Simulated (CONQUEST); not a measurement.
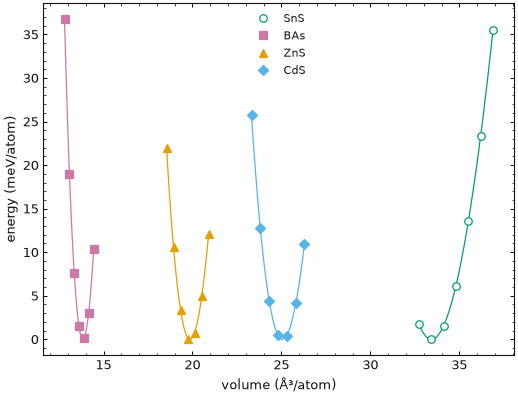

**Figure.** Energy against volume, with one curve for each compound, for BAs, CdS, SnS and ZnS (all in space group F-43m (No. 216)).

Settings that differ: SnS: k mesh 6×6×4; BAs: k mesh 8×8×6; ZnS: k mesh 7×7×5; CdS: k mesh 7×7×5.

The fitted equilibrium volumes, smallest first, are BAs 13.839, ZnS 19.857, CdS 25.056, SnS 33.435 Å³/atom. The fitted bulk moduli, smallest first, are SnS 37.1, CdS 61.5, ZnS 74.4, BAs 134.1 GPa.

Computed with CONQUEST 1.3: DFT in numerical atomic orbitals with pseudopotentials, no spin polarisation; energies at scaled volumes of the given cell, shape and fractions fixed, counted from the fit's minimum, third-order Birch-Murnaghan fit. Level: PBEsol.

- occupations: Fermi–Dirac
- smearing width: 0.05 eV
- potentials: PseudoDojo NC PBEsol

Cost: 4 timed runs behind this (PBEsol equation of state) took 2.7 to 16 min of wall time each, on one thread of various AMD EPYC and Intel Xeon processors. The hosts were shared, so the times are rough.
